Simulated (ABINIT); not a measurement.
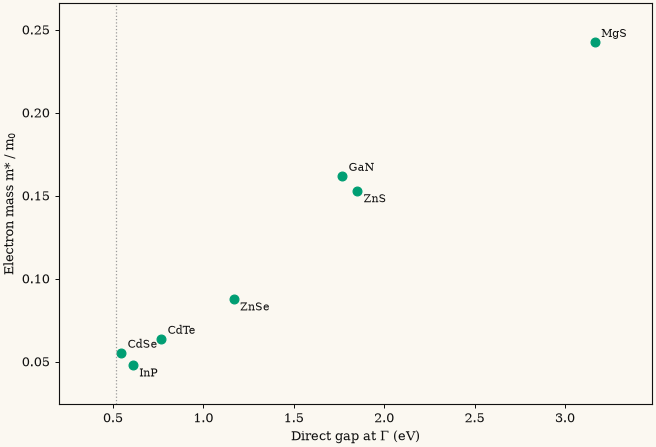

Electron mass at the conduction-band bottom at Γ (harmonic mean of the principal masses, from density-functional perturbation theory in ABINIT) against the direct gap on the same cell, functional and potentials, for zincblende compounds. No spin polarisation, no spin-orbit coupling; potentials: PseudoDojo NC SR LDA v0.4.1 standard, PseudoDojo NC SR PBE v0.4.1 standard, PseudoDojo NC SR PBEsol v0.4 stringent and PseudoDojo NC SR PBEsol v0.4.1 standard.

| compound | functional | a (Å) | gap at Γ (eV) | m*/m0 |
| --- | --- | --- | --- | --- |
| CdSe | PBE | 6.141 | 0.547 | 0.055 |
| InP | PBEsol | 5.861 | 0.611 | 0.048 |
| CdTe | PBE | 6.482 | 0.768 | 0.064 |
| ZnSe | PBEsol | 5.668 | 1.168 | 0.088 |
| GaN | LDA | 4.507 | 1.769 | 0.162 |
| ZnS | LDA | 5.404 | 1.851 | 0.153 |
| MgS | LDA | 5.666 | 3.166 | 0.243 |

Question: GaAs (PBE, a = 5.653 Å) has a gap of 0.517 eV (dotted line). Estimate its electron mass.

Answer: The two-band k·p rule m0/m* = 1 + Ep/Eg turns each pair into an energy Ep: CdSe 9.3, InP 12.2, CdTe 11.3, ZnSe 12.2, GaN 9.2, ZnS 10.3 and MgS 9.9 eV, with a median of 10.3 eV. Ep varies from compound to compound, so the gap fixes the mass only roughly. With the median, m*/m0 = 1/(1 + 10.3/0.517) = 0.048. The run gives 0.0300 (Ep = 16.7 eV), so the estimate is 60 % high.

This Ep is only what the two-band rule gives at this level of theory; tabulated Kane energies are larger. An understated gap makes such a mass too light. Spin-orbit coupling is left out, which matters for Te, In, Se and As. GaAs and CdTe: the cell was built from a pattern and not relaxed, so its bond lengths can be off. The usual form of CdSe is wurtzite, though both occur. The usual form of GaN is wurtzite. The usual form of MgS is rocksalt.

Cost: 16 timed runs behind this (inputs of 2 atoms) took 16 s to 6 min of wall time each (median 37 s), on 1 to 4 threads or MPI ranks of various AMD EPYC, Arm Neoverse and Intel Xeon processors. Among them: LDA single point (3 runs), 16 to 27 s each on one thread; PBEsol single point (2 runs), 21 to 39 s each on 1 to 4 threads or MPI ranks; PBE single point (3 runs), 35 s to 2.8 min each on 1 to 4 threads or MPI ranks. Launch command of the longest: `abinit run.abi > log 2>&1`. Each time covers all that its run computed. The hosts were shared, so the times are rough.
